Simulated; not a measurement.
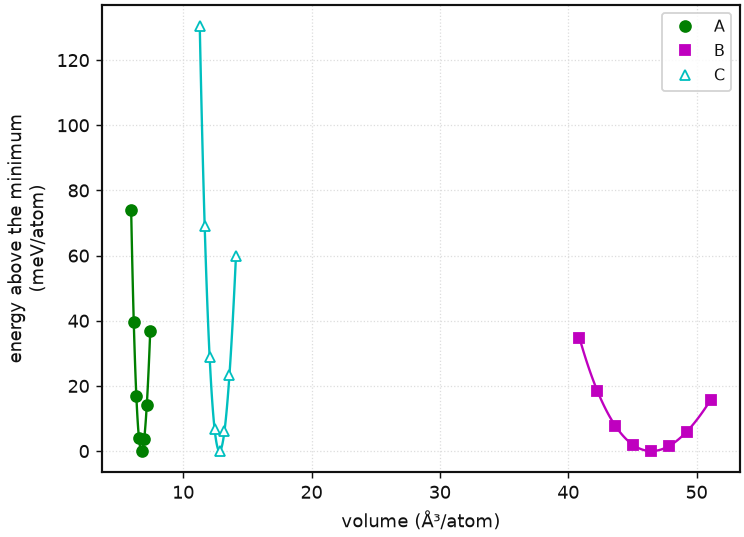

The picture above shows the energy above the minimum against volume, with one curve for each compound, for Be₂C, CoSi₂ and K₂Te (all in space group Fm-3m (No. 225)). The labels are replaced by letters.

How it was computed, with an electronic-structure code: third-order Birch-Murnaghan fit to density functional energies at scaled volumes of the given relaxed cell, shape and atoms relaxed at each volume (as far as symmetry leaves them free); energies count from the fitted minimum; plane waves with PAW datasets, Γ-centred k mesh. Level: PBE, no spin polarisation.

- wave cutoff: 420 eV
- occupations: Gaussian

Question: Which letter stands for which compound?

Answer: A: Be2C; B: K2Te; C: CoSi2.

Note: no spin polarisation, a magnetic state may lie lower (CoSi2).

Run times: 24 of the runs behind this (inputs of 3 atoms) needed 0.54 to 14 s of wall time each (median 3.1 s), on 1 to 4 threads of various Arm Neoverse and Intel Xeon processors. The hosts were shared with other jobs. The program was a development build.
